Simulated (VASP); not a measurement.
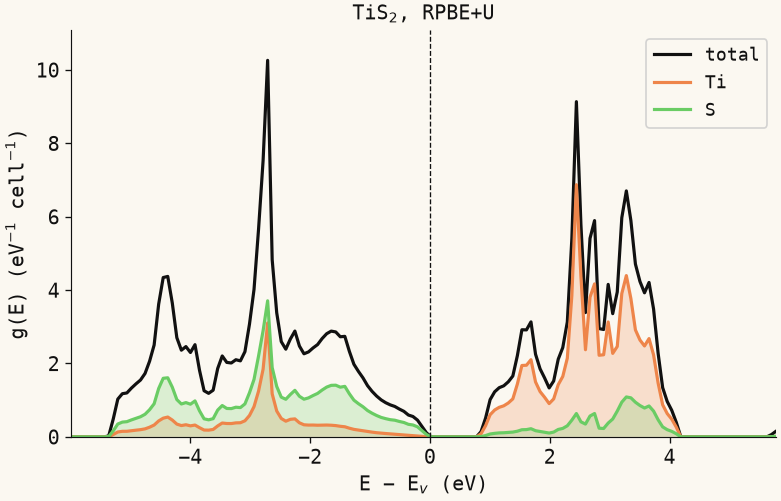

Density of states. Energies are counted from the top of the valence band. The partial curves are projected inside the PAW spheres; the rest of the total lies in parts that aren't drawn and between the spheres.

System: CdI2-type TiS$_{2}$, space group P-3m1, 3 atoms in the cell.

```
Ti S
1.0
     3.41200    0.00000    0.00000
    -1.70600    2.95488    0.00000
     0.00000    0.00000    5.69500
Ti S
1 2
Direct
  0.00000 0.00000 0.00000
  0.66667 0.33333 0.75000
  0.33333 0.66667 0.25000
```

Computed with VASP: RPBE with D3(BJ) dispersion, Ti d U = 7.0 eV, VASP PAW PBE potentials, release 64 (Ti_sv, S), no spin polarisation, no spin-orbit coupling, 9×9×5 k mesh in the self-consistent step, 520 eV cutoff, Methfessel-Paxton smearing of 0.1 eV.

Question: Metal or insulator, going by the density of states?

Answer: There is a gap; over the k points computed it is 0.78 eV.

Question: Which states form the band edges?

Answer: By projected weight, the top eV of the valence band is S (86 %) and Ti (14 %); the bottom eV of the conduction band is Ti (90 %).

The density of states was taken on a 14×14×8 mesh with the tetrahedron method. The PAW data sets were made with another functional. The cell was derived from a database entry in an earlier step, so it needn't be the measured one.

The VASP run behind this (3 atoms in its input) took 99 s of wall time on one MPI rank of Intel Xeon Platinum 8488C (Sapphire Rapids). Command: `mpirun -np 1 vasp_std > vasp.out`. The host was shared, so the time is rough.
